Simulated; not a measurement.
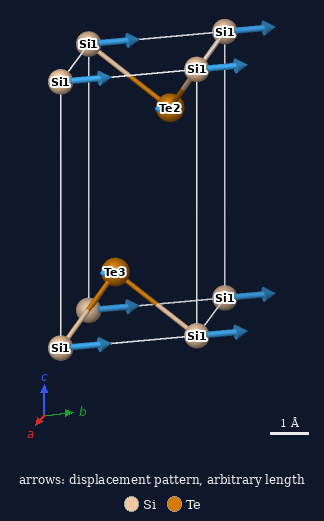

Phonons of a crystal of SiTe2, at the zone centre. The optical levels lie at 79 (×2), 138, 196 (×2), 290 cm⁻¹. One mode is drawn. The blue arrows are the displacements of the atoms (eigenvector over the root of the mass), of arbitrary overall length and sign. Style: ball-and-stick. Shown: the cell of the calculation, slightly off an axis.

Theory: DFT PBE, scalar-relativistic, plane waves, PAW. (plane-wave cutoff 420 eV; k-point mesh 12 × 12 × 8; occupations fermi dirac; smearing width 0.15 eV; no spin polarisation)

The frequencies depend somewhat on the k-mesh and the smearing.

> To which level does it belong?

The level at 196 cm⁻¹. This is the E_u mode (doubly degenerate; one member of the set is drawn), optical level 3 of 4, counted from below, infrared-active by symmetry. The Si sublattice moves against the Te sublattice, along b; the kinetic energy is shared as Si 90 %, Te 10 %. In this calculation the crystal has no gap, so free carriers would screen its infrared response.

A run of the PBE phonon calculation behind this took 10 min (wall time) on one thread of Intel Xeon Platinum 8259CL (Skylake/Cascade Lake), with a peak memory of 1.7 GiB. The host was shared, so the time is rough. The program was a development build.
